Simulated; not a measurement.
**Single-point calculation, with input and output: Ga$_{4}$N$_{4}$F (part 3 of 4)**

Ga$_{4}$N$_{4}$F (slab, 9 atoms in the cell); DFT PBEsol, scalar-relativistic, plane waves, PAW, spin-polarised; cutoff 420 eV, 9×9×1 k-mesh, Gaussian smearing of 0.05 eV, collinear spins. The structure derives from an entry of the Crystallography Open Database. It belongs to a series of runs on one base structure; here: F lifted by +0.70 A from its best place.

Geometry of the input (Å; fractional positions):
```
3.1826  0.0000  0.0000
-1.5913  2.7562  0.0000
0.0000  0.0000  27.4180
N  0.3333  0.6667  0.3100
Ga 0.6667  0.3333  0.3334
N  0.6667  0.3333  0.4046
Ga 0.3333  0.6667  0.4279
N  0.3333  0.6667  0.5015
Ga 0.6667  0.3333  0.5217
N  0.6667  0.3333  0.5965
Ga 0.3333  0.6667  0.6173
F  0.3333  0.6667  0.7068
```

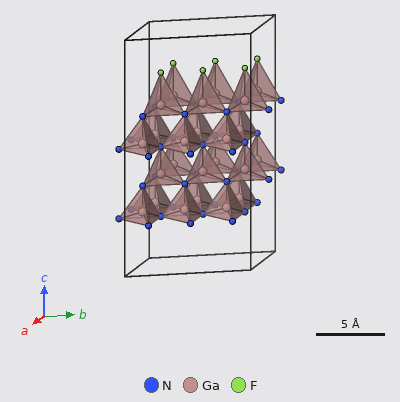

Fig. 1: The structure (polyhedral view of the 2 × 3 repeat of the cell, with the vacuum cut short, seen slightly off an axis; polyhedra are completed across the faces of the cell). An atom can appear more than once, as a periodic image.

### What the program printed, continued
```
SCF iter  34: F=—  HF=-17287.213976 eV  |F-HF|=—  |Δ(HF+E_count)|=   4.45e-3  Δρ=1.54e-2 (↑3.20e-4 ↓1.54e-2)  dr2=4.26e0  dr2_m=1.27e-1  M=0.962 μB ∫|m|=1.060 μB  β_m=0.02  ethr=3.40e-4  p=-0.164 e·Å  D=-1.23e-1 V/Å  ΔV_dip=3.38 eV  dr2_dipole=2.76e0  V_vac-E_F(+/−)=10.49/7.11 eV  ⟨swp⟩=1.3  Hψ=1143  notcnv=0  defer=67
SCF iter  35: F=—  HF=-17287.198294 eV  |F-HF|=—  |Δ(HF+E_count)|=   1.57e-2  Δρ=9.59e-3 (↑3.37e-4 ↓9.59e-3)  dr2=1.65e0  dr2_m=5.06e-2  M=0.986 μB ∫|m|=1.079 μB  β_m=0.02  ethr=3.40e-4  p=-0.167 e·Å  D=-1.25e-1 V/Å  ΔV_dip=3.44 eV  dr2_dipole=1.08e0  V_vac-E_F(+/−)=10.50/7.06 eV  ⟨swp⟩=1.1  Hψ=1109  notcnv=0  defer=67
SCF iter  36: F=—  HF=-17287.190436 eV  |F-HF|=—  |Δ(HF+E_count)|=   7.86e-3  Δρ=1.40e-3 (↑4.90e-4 ↓1.40e-3)  dr2=1.55e-2  dr2_m=1.21e-3  M=0.999 μB ∫|m|=1.096 μB  β_m=0.30  ethr=3.40e-4  p=-0.172 e·Å  D=-1.29e-1 V/Å  ΔV_dip=3.54 eV  dr2_dipole=2.92e-3  V_vac-E_F(+/−)=10.53/6.99 eV  ⟨swp⟩=1.2  Hψ=1351  notcnv=0  defer=69
SCF iter  37: F=—  HF=-17287.190109 eV  |F-HF|=—  |Δ(HF+E_count)|=   3.27e-4  Δρ=1.05e-3 (↑4.32e-4 ↓1.05e-3)  dr2=1.55e-2  dr2_m=7.49e-4  M=1.000 μB ∫|m|=1.098 μB  β_m=0.15  ethr=1.96e-5  p=-0.171 e·Å  D=-1.29e-1 V/Å  ΔV_dip=3.53 eV  dr2_dipole=7.41e-3  V_vac-E_F(+/−)=10.53/7.00 eV  ⟨swp⟩=1.4  Hψ=1307  notcnv=0  defer=70
SCF iter  38: F=—  HF=-17287.190108 eV  |F-HF|=—  |Δ(HF+E_count)|=   1.06e-6  Δρ=8.85e-4 (↑3.73e-4 ↓8.85e-4)  dr2=1.47e-2  dr2_m=4.26e-4  M=1.000 μB ∫|m|=1.100 μB  β_m=0.30  ethr=1.96e-5  p=-0.172 e·Å  D=-1.29e-1 V/Å  ΔV_dip=3.54 eV  dr2_dipole=7.98e-3  V_vac-E_F(+/−)=10.55/7.01 eV  ⟨swp⟩=1.1  Hψ=1108  notcnv=0  defer=70
SCF iter  39: F=—  HF=-17287.189892 eV  |F-HF|=—  |Δ(HF+E_count)|=   2.16e-4  Δρ=5.84e-4 (↑3.16e-4 ↓5.84e-4)  dr2=5.31e-3  dr2_m=2.21e-4  M=1.000 μB ∫|m|=1.103 μB  β_m=0.65  ethr=1.86e-5  p=-0.173 e·Å  D=-1.30e-1 V/Å  ΔV_dip=3.57 eV  dr2_dipole=1.76e-3  V_vac-E_F(+/−)=10.58/7.01 eV  ⟨swp⟩=1.6  Hψ=1192  notcnv=0  defer=70
SCF iter  40: F=—  HF=-17287.190121 eV  |F-HF|=—  |Δ(HF+E_count)|=   2.29e-4  Δρ=8.45e-4 (↑2.19e-4 ↓8.45e-4)  dr2=1.22e-2  dr2_m=4.12e-4  M=1.000 μB ∫|m|=1.104 μB  β_m=0.83  ethr=6.72e-6  p=-0.173 e·Å  D=-1.30e-1 V/Å  ΔV_dip=3.58 eV  dr2_dipole=6.49e-3  V_vac-E_F(+/−)=10.59/7.01 eV  ⟨swp⟩=1.3  Hψ=1144  notcnv=0  defer=70  recentre
SCF iter  41: F=—  HF=-17287.190083 eV  |F-HF|=—  |Δ(HF+E_count)|=   3.79e-5  Δρ=4.98e-4 (↑1.29e-4 ↓4.98e-4)  dr2=3.34e-3  dr2_m=1.09e-4  M=1.000 μB ∫|m|=1.103 μB  β_m=0.70  ethr=6.72e-6  p=-0.173 e·Å  D=-1.30e-1 V/Å  ΔV_dip=3.56 eV  dr2_dipole=2.11e-3  V_vac-E_F(+/−)=10.59/7.02 eV  ⟨swp⟩=1.4  Hψ=1145  notcnv=0  defer=70
SCF iter  42: F=—  HF=-17287.190109 eV  |F-HF|=—  |Δ(HF+E_count)|=   2.61e-5  Δρ=7.38e-4 (↑7.74e-5 ↓7.38e-4)  dr2=8.70e-3  dr2_m=2.72e-4  M=1.000 μB ∫|m|=1.104 μB  β_m=0.85  ethr=4.23e-6  p=-0.173 e·Å  D=-1.30e-1 V/Å  ΔV_dip=3.57 eV  dr2_dipole=5.73e-3  V_vac-E_F(+/−)=10.59/7.02 eV  ⟨swp⟩=1.2  Hψ=1119  notcnv=0  defer=70  recentre
SCF iter  43: F=—  HF=-17287.190087 eV  |F-HF|=—  |Δ(HF+E_count)|=   2.23e-5  Δρ=8.90e-5 (↑5.87e-5 ↓8.90e-5)  dr2=1.24e-4  dr2_m=2.24e-6  M=1.000 μB ∫|m|=1.104 μB  β_m=0.81  ethr=4.23e-6  p=-0.173 e·Å  D=-1.30e-1 V/Å  ΔV_dip=3.58 eV  dr2_dipole=6.11e-5  V_vac-E_F(+/−)=10.59/7.01 eV  ⟨swp⟩=1.2  Hψ=1113  notcnv=0  defer=70
SCF iter  44: F=—  HF=-17287.190102 eV  |F-HF|=—  |Δ(HF+E_count)|=   1.49e-5  Δρ=5.74e-5 (↑2.71e-5 ↓5.74e-5)  dr2=6.00e-5  dr2_m=1.73e-6  M=1.000 μB ∫|m|=1.105 μB  β_m=0.70  ethr=1.58e-7  p=-0.173 e·Å  D=-1.30e-1 V/Å  ΔV_dip=3.58 eV  dr2_dipole=3.29e-5  V_vac-E_F(+/−)=10.59/7.01 eV  ⟨swp⟩=2.0  Hψ=1447  notcnv=0  defer=70
SCF iter  45: F=—  HF=-17287.190112 eV  |F-HF|=—  |Δ(HF+E_count)|=   1.03e-5  Δρ=5.16e-5 (↑1.58e-5 ↓5.16e-5)  dr2=5.29e-5  dr2_m=1.44e-6  M=1.000 μB ∫|m|=1.105 μB  β_m=0.85  ethr=7.60e-8  p=-0.173 e·Å  D=-1.30e-1 V/Å  ΔV_dip=3.58 eV  dr2_dipole=3.15e-5  V_vac-E_F(+/−)=10.59/7.01 eV  ⟨swp⟩=1.1  Hψ=1124  notcnv=0  defer=69
SCF iter  46: F=—  HF=-17287.190114 eV  |F-HF|=—  |Δ(HF+E_count)|=   1.68e-6  Δρ=2.52e-5 (↑8.71e-6 ↓2.52e-5)  dr2=1.30e-5  dr2_m=3.22e-7  M=1.000 μB ∫|m|=1.105 μB  β_m=0.78  ethr=6.69e-8  p=-0.173 e·Å  D=-1.30e-1 V/Å  ΔV_dip=3.58 eV  dr2_dipole=7.64e-6  V_vac-E_F(+/−)=10.58/7.01 eV  ⟨swp⟩=1.1  Hψ=1113  notcnv=0  defer=69
SCF iter  47: F=—  HF=-17287.190115 eV  |F-HF|=—  |Δ(HF+E_count)|=   8.35e-7  Δρ=8.01e-6 (↑3.26e-6 ↓8.01e-6)  dr2=1.20e-6  dr2_m=2.66e-8  M=1.000 μB ∫|m|=1.105 μB  β_m=0.83  ethr=1.65e-8  p=-0.173 e·Å  D=-1.30e-1 V/Å  ΔV_dip=3.58 eV  dr2_dipole=6.68e-7  V_vac-E_F(+/−)=10.58/7.01 eV  ⟨swp⟩=1.5  Hψ=1157  notcnv=0  defer=69
SCF iter  48: F=—  HF=-17287.190115 eV  |F-HF|=—  |Δ(HF+E_count)|=   3.05e-7  Δρ=4.38e-6 (↑1.97e-6 ↓4.38e-6)  dr2=2.67e-7  dr2_m=6.93e-9  M=1.000 μB ∫|m|=1.105 μB  β_m=0.74  ethr=1.52e-9  p=-0.173 e·Å  D=-1.30e-1 V/Å  ΔV_dip=3.58 eV  dr2_dipole=1.49e-7  V_vac-E_F(+/−)=10.58/7.01 eV  ⟨swp⟩=2.0  Hψ=1507  notcnv=0  defer=69
SCF iter  49: F=-17287.190115 eV  HF=-17287.190115 eV  |F-HF|=1.17e-7  |Δ(HF+E_count)|=   6.40e-8  Δρ=1.17e-6 (↑9.37e-7 ↓1.17e-6)  dr2=1.29e-8  dr2_m=3.75e-10  M=1.000 μB ∫|m|=1.105 μB  ethr=1.27e-10  p=-0.173 e·Å  D=-1.30e-1 V/Å  ΔV_dip=3.58 eV  dr2_dipole=2.50e-9  V_vac-E_F(+/−)=10.58/7.01 eV  ⟨swp⟩=22.2  Hψ=11109  notcnv=0
SCF 1 converged in 49 iterations: F = -17287.190115 eV  dr2 = 1.29e-8
  greatest PAW one-centre occupation: 0.996 electrons in one spin orbital (limit 2), on the Ga atom at site 1 (counted from 0), in its partial waves of l = 2
```

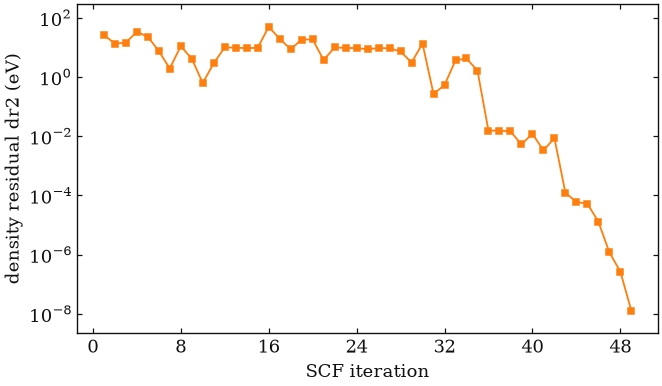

Fig. 2: Convergence of the self-consistent field: density residual dr2 against the SCF iteration. The residual falls unevenly and jumps up by a factor of two or more 12 times on the way down.

```
WARN: The output density's exchange-correlation potential varies sharply where the density is thin. Do not read a vacuum level from v_tot or v_xc, or from such a field of the output density. On a cell that repeats whose density bears no net charge and no dipole along the vacuum's axis use v_es (v_loc + v_h of the components); under efield.dipole_correction with no amplitude use v_es + v_field, which holds any external_charges[].barrier, or the levels of the report's work_function block, which leave it out; under a non-zero efield.amplitude the vacuum is tilted and has no level; on a cell that repeats and bears such a dipole with no correction it is tilted too, and efield.dipole_correction with no amplitude gives each side of its ramp a level where efield: is served; in a cell that repeats whose density bears a net charge (total_charge, or a fill off its count) it is curved and has none; of a slab under crystal.periodic whose density bears no net charge use v_es, which has a level on each side, short of where the two are joined; of another it falls or rises all the way out and has none; of a slab beside external_charges read slab_vacuum_level instead, which it has where they leave it neutral. The grid or the basis barely resolves most such structure, and the values can differ between equally converged runs; as a rule a tighter scf.convergence.dr2_threshold does not remove it. Where the density itself ripples (under the LDA too) a higher basis.ecutwfc lessens it. The files hold the spikes' plane waves up to the density's cutoff. Files: v_tot_of_output_density and the like, and their columns of v_z.tsv (output.write_potential); v_xc_of_output_density and the like, and their columns of v_comp_z.tsv (output.write_potential_components). Measured: with its Gaussian average of σ = 0.25 Å subtracted twice, the exchange-correlation potential is over 0.1 eV at 2517 of the grid points where the equally averaged density (valence and model cores) is under 1e-3 e/Å³, and 0.900 eV at the most among them, at an averaged density of 5.5e-7 e/Å³. The input density's (outcome.potential() and, of a run that writes arrays, v_tot and v_xc) is over 0.1 eV, so measured, at 861 points of its own thin density, 0.953 eV at the most. See output.write_potential in the manual, Limitations
SCF converged after 49 iterations
Magnetization: 1.0000 μB (40.0000 up, 39.0000 down)
Absolute magnetization: 1.1051 μB (∫|ρ↑−ρ↓|, with the PAW one-centre terms)
Spin contamination: 0.0079 ħ² per cell (⟨S²⟩ above its minimum at these occupations)
Per-site moments (μB) at R_I (Å): [(0.4256400101278006, 0.8025896260517228), (0.009160117309496191, 0.8025896260517228), (0.029316150302387257, 0.8025896256798047), (0.0011332103248109739, 0.8025896256798047), (6.498686478153316e-5, 0.79161772932124), (-0.0002665457475080098, 0.79161772932124), (-0.004508624889091074, 0.7933414968742847), (-0.0027063726488044094, 0.7933414968742847), (0.3991810319834526, 1.0131987867404122)]
Free energy (F): -17287.190115 eV
Harris-Foulkes:  -17287.190115 eV  (|F-HF|=1.17e-7)
Internal energy: -17287.180436 eV  (E = F + TS)
E sigma→0 (E₀):  -17287.185276 eV
Entropy (-TS):   -0.009679 eV (-1.075 meV/atom)
Fermi energy:    -1.163469 eV
Dipole field:    D = -0.130395 V/Å  (p = -0.173310 e·Å, saw-weighted, corrected)
Work function:   Φ+ = 10.5841 eV   Φ− = 7.0089 eV
Levels:          The Fermi level and band energies are counted from a zero that moves with the ramp; work functions are not
--- Per-component energies (eV) ---
  E_band       = -911.530489
  E_kinetic    = 1180.206293
  E_local      = -106074.910192  (includes V_loc(G=0)·N_el)
  E_nonlocal   = 1976.275328
  E_hartree    = 52226.920600
  E_xc         = -583.838734
  E_vxc        = -629.324281  (∫ρ·V_xc dr)
  E_paw        = -8495.833778  (= ΣΔE_a)
  E_vpaw       = -1812.459880  (= ΣTr[D̂ρ^β])
  E_aug_tail   = 0.002055  (compensation charges beyond the density's cutoff)
  E_efield     = 0.011299  (sawtooth field / dipole correction)
  E_vefield    = -5.165660  (∫n·V_field dr)
  E_ewald      = 42480.379942
  E_core_change = 3.606749  (= ΣΔE_core)
  E_smearing   = -0.009679  (= −TS)
  E_closure    = -0.000000  (closes the sum)
  Σ components = -17287.190115   (vs F -17287.190115, Δ=0.00e0)
--- Forces (eV/Å), atoms counted from 1 ---
  atom   1  N      0.00000000    -0.00000000     1.72762253
  atom   2  Ga    -0.00000000     0.00000000    -2.30039010
  atom   3  N      0.00000000     0.00000000     1.16089739
  atom   4  Ga    -0.00000000    -0.00000000    -0.38749298
  atom   5  N     -0.00000000    -0.00000000    -0.50605127
  atom   6  Ga     0.00000000     0.00000000     0.76924204
  atom   7  N      0.00000000     0.00000000    -0.19489384
  atom   8  Ga     0.00000000    -0.00000000     2.51940380
  atom   9  F     -0.00000000     0.00000000    -2.78830946
  max |Σ_I F_I| component: 2.81e-5 eV/Å
--- Stress (GPa, compression-positive) ---
       -0.083848       0.000000      -0.000000
        0.000000      -0.083848       0.000000
       -0.000000       0.000000      -5.697384
  P = ⅓ Tr σ = -1.9550 GPa (-19.550 kbar)
--- Band table (eV; the first three rows and the last of 24) ---
  k-point 0 ↑: bands = ["-20.9944", "-18.2907", "-17.8025", "-17.4131", "-16.0974", "-16.0275", "-16.0275", "-15.9551", "-15.9551", "-15.8619", "-15.7356", "-15.7356", "-15.6764", "-15.6764", "-15.5470", "-15.5470", "-15.4078", "-15.2961", "-15.2961", "-14.8459", "-14.4964", "-14.4964", "-14.2328", "-14.2328", "-13.6400", "-8.5629", "-6.6827", "-4.7033", "-3.3633", "-3.3633", "-2.9248", "-2.9031", "-2.9031", "-2.4777", "-2.4777", "-2.2090", "-1.8442", "-1.8442", "-1.3048", "-1.3048", "-0.1311", "1.2186", "1.8108", "3.0016", "4.0046", "5.6498", "6.1624", "6.7020", "7.0110"]
  k-point 1 ↑: bands = ["-20.9790", "-18.1821", "-17.7382", "-17.3416", "-16.0325", "-16.0155", "-16.0039", "-15.9416", "-15.9336", "-15.8285", "-15.7549", "-15.7349", "-15.6853", "-15.6750", "-15.5346", "-15.5256", "-15.3433", "-15.3006", "-15.2960", "-14.7707", "-14.4736", "-14.4688", "-14.2513", "-14.2336", "-13.5586", "-8.4075", "-6.6188", "-4.8457", "-4.1584", "-3.7591", "-3.6037", "-3.3593", "-3.0890", "-2.6714", "-2.6565", "-2.1681", "-2.0170", "-1.9541", "-1.8652", "-1.4736", "0.4723", "1.7083", "2.4851", "3.5600", "4.1721", "5.7223", "5.9648", "6.4769", "6.8981"]
  k-point 2 ↑: bands = ["-20.9399", "-17.9223", "-17.5998", "-17.1762", "-15.9718", "-15.9492", "-15.8944", "-15.8862", "-15.8821", "-15.8066", "-15.7574", "-15.7257", "-15.6683", "-15.6441", "-15.4749", "-15.4519", "-15.3543", "-15.2906", "-15.1012", "-14.5885", "-14.4187", "-14.3453", "-14.2657", "-14.2315", "-13.3227", "-8.0218", "-6.7930", "-5.8779", "-5.4529", "-5.0297", "-4.1451", "-4.1142", "-3.5377", "-3.3045", "-3.0809", "-2.6590", "-2.2553", "-2.1010", "-1.9186", "-1.8768", "1.3378", "2.2189", "3.2982", "4.0729", "4.4571", "5.1602", "5.8284", "6.3809", "6.6457"]
  k-point 11 ↓: bands = ["-20.1521", "-17.4803", "-17.4026", "-16.8816", "-15.9458", "-15.8382", "-15.8346", "-15.8092", "-15.7462", "-15.7275", "-15.7190", "-15.6810", "-15.4475", "-15.4469", "-15.3692", "-15.3640", "-15.3062", "-14.5540", "-14.3685", "-14.2951", "-14.2366", "-13.8686", "-13.8320", "-13.2457", "-11.9459", "-8.4861", "-8.3250", "-7.7163", "-7.5427", "-6.5894", "-6.5737", "-5.8820", "-4.6317", "-4.5794", "-4.3385", "-3.5765", "-2.3651", "-1.7324", "-1.7120", "-1.0012", "2.7999", "3.4458", "4.4617", "4.6756", "4.7933", "5.5287", "5.8540", "6.2453", "6.6228"]
--- Löwdin populations: 9 sites ---
  site symbol       q [e]    m [muB]
     0      N      5.5355     0.6157
     1     Ga     12.2486    -0.0316
     2      N      5.7149     0.0382
     3     Ga     12.2626    -0.0014
     4      N      5.7120     0.0004
     5     Ga     12.2488    -0.0023
     6      N      5.7106    -0.0053
     7     Ga     12.1160    -0.0225
     8      F      7.2535     0.4086
  spilling = 0.002498 (of n_electrons = 79.000000)
```

The PBEsol single point behind this (9 atoms in its input) took 28 s on 4 threads of Arm Neoverse V1, with a peak memory of 0.74 GiB. The command was `dft run input.yaml --threads 4 --pin off --max-ram 10240MiB --backend cpu --events-out ev --progress --plain --runs-dir out`. The host was shared, and the program was a development build.
